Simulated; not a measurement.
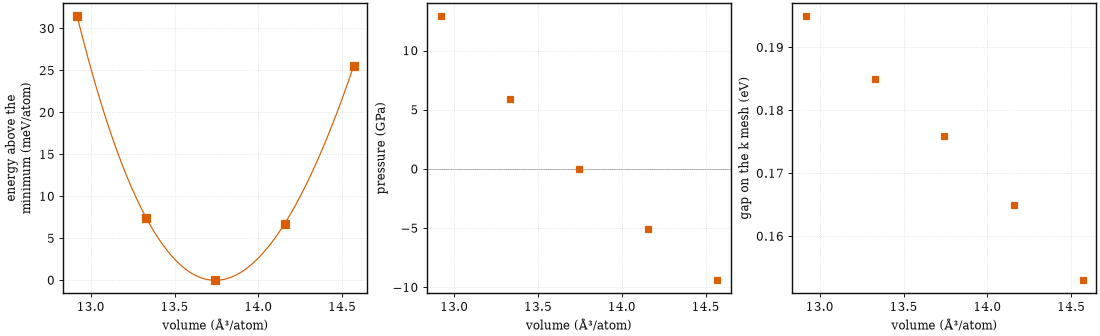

Plotted: energy above the minimum, pressure and gap on the k mesh against volume for Al₂Ru, space group Fddd (No. 70).

Starting cell:
```xyz
6
Lattice="0.0000 3.9895 4.3915 2.3534 0.0000 4.3915 2.3534 3.9895 0.0000" Properties=species:S:1:pos:R:3 pbc="T T T"
Al    1.1767    0.6307    2.1957
Al    1.1767    3.3588    2.1957
Al    2.3534    1.3640    4.3915
Al    2.3534    6.6150    4.3915
Ru    3.5300    5.9843    6.5872
Ru    2.3534    3.9895    4.3915
```

How it was computed, with an electronic-structure code: third-order Birch-Murnaghan fit to density functional energies at scaled volumes of the given relaxed cell, shape and atoms relaxed at each volume (as far as symmetry leaves them free); energies count from the fitted minimum; plane waves with PAW datasets, Γ-centred k mesh. Level: r2SCAN, no spin polarisation.

- wave cutoff: 500 eV
- k mesh: 10×10×10
- occupations: Gaussian
- smearing width: 0.01 eV

**Give the fitted equation-of-state parameters.**

A third-order Birch–Murnaghan fit gives V0 = 13.74 Å³/atom, B0 = 183 GPa and B′ = 4.3.

**What does the pressure do across the range?**

It falls from 12.93 GPa at volume 12.919 Å³/atom to −9.40 GPa at 14.568 Å³/atom, and changes sign near 13.74 Å³/atom.

Caveats: a crossing between the sampled k points may be missed.

Wall times with 6 atoms in the input, where recorded: r2SCAN cell relaxation, 75 s; r2SCAN fixed-volume relaxation (4 runs), 91 to 95 s each. They ran on one thread of Intel Xeon 6975P-C (Granite Rapids). This isn't a like-for-like benchmark. The hosts were shared, so the times are rough. The program was a development build.
